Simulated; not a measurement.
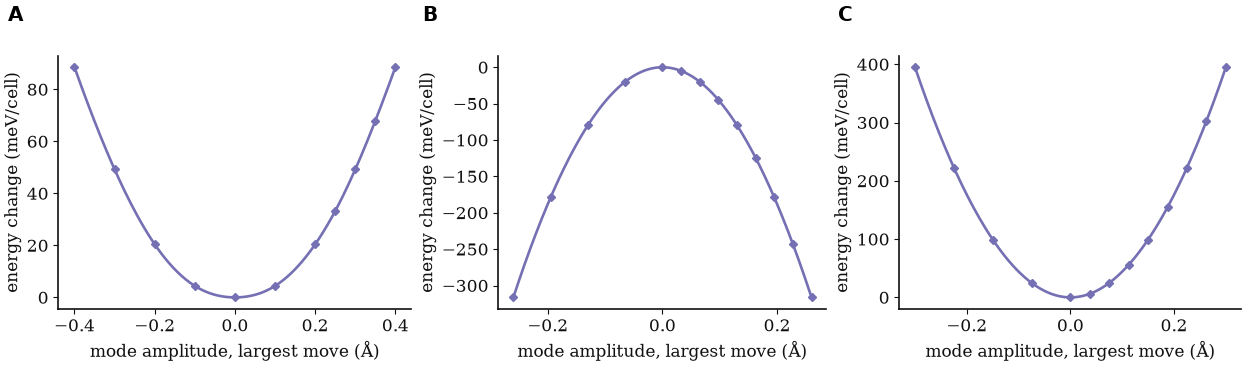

Each panel shows the energy change against mode amplitude for one of these solids: SiNi₂, P6_3/mmc (No. 194), 10.6 Å³/atom; Sn, I4/mmm (No. 139), 26.5 Å³/atom; W₃O, Pm-3n (No. 223), 14.1 Å³/atom.

How it was computed, with an electronic-structure code: a normal mode of the cell frozen into a crystal at growing amplitude, by plane-wave density functional theory with PAW datasets, free energies less that of the undisturbed cell, pressure positive in compression; scalar-relativistic. Level: PBEsol, no spin polarisation.

Which panel belongs to which solid?

A is Sn (energy change from 0.0 meV/cell to 88.5 meV/cell); B is W₃O (energy change from −316.3 meV/cell to 0.0 meV/cell); C is SiNi₂ (energy change from 0.0 meV/cell to 394.9 meV/cell).

For SiNi₂, limits of the calculation: no spin polarisation, a magnetic state may lie lower.

For W₃O, limits of the calculation: no spin polarisation, a magnetic state may lie lower.

Timing: 25 of the runs behind this (PBEsol single point; inputs of 2 to 8 atoms) took 18 to 96 s of wall time each (median 23 s), on 1 to 2 threads of various Arm Neoverse and Intel Xeon processors. The hosts were shared, so the times are rough. The program was a development build.
